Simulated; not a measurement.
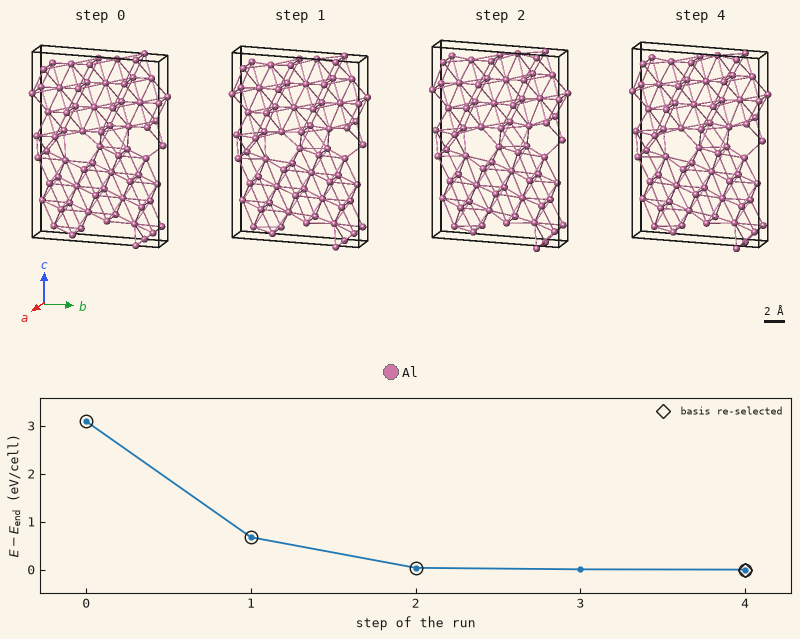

Frames of a relaxation of an interface cell of composition Al, marked on the history of the run. The picture is a ball-and-stick view of the cell of the calculation (origin shifted), seen slightly off an axis.

Case: symmetric tilt boundary Sigma 11 (3 3 2), mirror between planes, shift [0, 0.5].

Method: DFT PBE, scalar-relativistic, plane waves, PAW.

The input:
```yaml
crystal:
  lattice:
    - [2.8577415354, 0.0, 0.0]
    - [0.0, 13.403995935, 0.0]
    - [0.0, 0.0, 19.2561128413]
  atoms:
    - { symbol: Al, position: [0.0, 0.2727272727, 0.0784180446] }
    - { symbol: Al, position: [0.0, 0.5454545455, 0.1679108202] }
    - { symbol: Al, position: [0.0, 0.8181818182, 0.2574035958] }
    - { symbol: Al, position: [1.0, 0.0909090909, 0.3468963714] }
    - { symbol: Al, position: [1.0, 0.3636363636, 0.4363891471] }
    - { symbol: Al, position: [0.5, 0.8181818182, 0.0112984629] }
    - { symbol: Al, position: [0.5, 0.0909090909, 0.1007912385] }
    - { symbol: Al, position: [0.5, 0.3636363636, 0.1902840141] }
    - { symbol: Al, position: [0.5, 0.6363636364, 0.2797767897] }
    - { symbol: Al, position: [0.5, 0.9090909091, 0.3692695653] }
    - { symbol: Al, position: [0.5, 0.1818181818, 0.458762341] }
    - { symbol: Al, position: [0.5, 0.4545454545, 0.0560448507] }
    - { symbol: Al, position: [0.5, 0.7272727273, 0.1455376263] }
    - { symbol: Al, position: [0.5, 0.0, 0.2350304019] }
    - { symbol: Al, position: [0.5, 0.2727272727, 0.3245231775] }
    - { symbol: Al, position: [0.5, 0.5454545455, 0.4140159532] }
    - { symbol: Al, position: [0.0, 0.6363636364, 0.0336716568] }
    - { symbol: Al, position: [0.0, 0.9090909091, 0.1231644324] }
    - { symbol: Al, position: [1.0, 0.1818181818, 0.212657208] }
    - { symbol: Al, position: [1.0, 0.4545454545, 0.3021499836] }
    - { symbol: Al, position: [1.0, 0.7272727273, 0.3916427593] }
    - { symbol: Al, position: [1.0, 0.0, 0.4811355349] }
    - { symbol: Al, position: [0.0, 0.7727272727, 0.9137922212] }
    - { symbol: Al, position: [0.0, 0.0454545455, 0.8242994456] }
    - { symbol: Al, position: [0.0, 0.3181818182, 0.73480667] }
    - { symbol: Al, position: [1.0, 0.5909090909, 0.6453138944] }
    - { symbol: Al, position: [1.0, 0.8636363636, 0.5558211188] }
    - { symbol: Al, position: [0.5, 0.3181818182, 0.9809118029] }
    - { symbol: Al, position: [0.5, 0.5909090909, 0.8914190273] }
    - { symbol: Al, position: [0.5, 0.8636363636, 0.8019262517] }
    - { symbol: Al, position: [0.5, 0.1363636364, 0.7124334761] }
    - { symbol: Al, position: [0.5, 0.4090909091, 0.6229407005] }
    - { symbol: Al, position: [0.5, 0.6818181818, 0.5334479249] }
    - { symbol: Al, position: [0.5, 0.9545454545, 0.9361654151] }
    - { symbol: Al, position: [0.5, 0.2272727273, 0.8466726395] }
    - { symbol: Al, position: [0.5, 0.5, 0.7571798639] }
    - { symbol: Al, position: [0.5, 0.7727272727, 0.6676870883] }
    - { symbol: Al, position: [0.5, 0.0454545455, 0.5781943127] }
    - { symbol: Al, position: [0.0, 0.1363636364, 0.958538609] }
    - { symbol: Al, position: [0.0, 0.4090909091, 0.8690458334] }
    - { symbol: Al, position: [1.0, 0.6818181818, 0.7795530578] }
    - { symbol: Al, position: [1.0, 0.9545454545, 0.6900602822] }
    - { symbol: Al, position: [1.0, 0.2272727273, 0.6005675066] }
    - { symbol: Al, position: [1.0, 0.5, 0.511074731] }
basis:
  ecutwfc: 420
kpoints:
  mp_grid: { grid: [12, 4, 2] }
hamiltonian:
  xc: pbe
scf:
  occupations: { method: gaussian, width: 0.1 }
output:
  forces: true
  stress: true
  eigenvalues: true
  write_density: true
  write_potential: true
  elf: true
  volumetric_format: npy
relax:
  adjacent_minimum: "off"
  f_tol: 0.02
  max_steps: 60
  cell: { fix: [a, b, alpha, beta, gamma], stress_tol: 0.1 }
```

Command:
```bash
dft run input.yaml --threads 4 --pin off --max-ram 12288MiB --backend cpu --events-out ev --progress --plain --runs-dir out
```

Question: What happens along the run?

Answer: The largest moves relative to the cell, 0.32 Å, are those of Al22 and Al44. Al22 goes along [0 −1 −3]. The volume changes by +1.7 %, with a unchanged at 2.858 Å, b unchanged at 13.404 Å, c 19.256 → 19.589 Å (+1.7 %). Near-neighbour distances that change, for instance: Al16–Al44 2.430 → 2.777 Å, Al12–Al28 2.331 → 2.674 Å, Al1–Al28 2.437 → 2.777 Å, Al25–Al43 2.858 → 3.122 Å. After 3 accepted moves (4 points after the start) the energy has fallen by 3.089 eV per cell of the calculation. Largest force component: 3.7 eV/Å at the start, 0.011 eV/Å at the end. The pressure goes from 2.77 to −0.24 GPa. At 1 point the geometry stayed and the basis and grid were re-selected for the new cell (energy shift of 6.0 meV per cell of the calculation at most each time). The run took 13 min on 4 threads of Arm Neoverse V1 (shared host), peak memory 3.5 GiB. Energy changes below include the shifts from bases selected anew. From step 0 to 1: Al atoms move most (0.19 Å), volume −0.4 %, energy −2.414 eV per cell of the calculation. From step 1 to 2: Al atoms move most (0.17 Å), volume +3.1 %, energy −0.638 eV per cell of the calculation. From step 2 to 4: Al atoms move most (0.02 Å), volume −0.9 %, energy −37.3 meV per cell of the calculation.

```json
{"step": "0", "E − E(0), meV/atom": "0.00", "largest force component, eV/Å": "3.6524", "pressure, GPa": "2.77", "volume, Å³/atom": "16.764", "note": ""}
{"step": "1", "E − E(0), meV/atom": "-54.87", "largest force component, eV/Å": "1.2210", "pressure, GPa": "1.63", "volume, Å³/atom": "16.691", "note": ""}
{"step": "2", "E − E(0), meV/atom": "-69.37", "largest force component, eV/Å": "0.0275", "pressure, GPa": "-0.92", "volume, Å³/atom": "17.215", "note": ""}
{"step": "3", "E − E(0), meV/atom": "-70.08", "largest force component, eV/Å": "0.0115", "pressure, GPa": "-0.25", "volume, Å³/atom": "17.053", "note": ""}
{"step": "4", "E − E(0), meV/atom": "-70.21", "largest force component, eV/Å": "0.0115", "pressure, GPa": "-0.24", "volume, Å³/atom": "17.053", "note": "same geometry, new basis"}
```
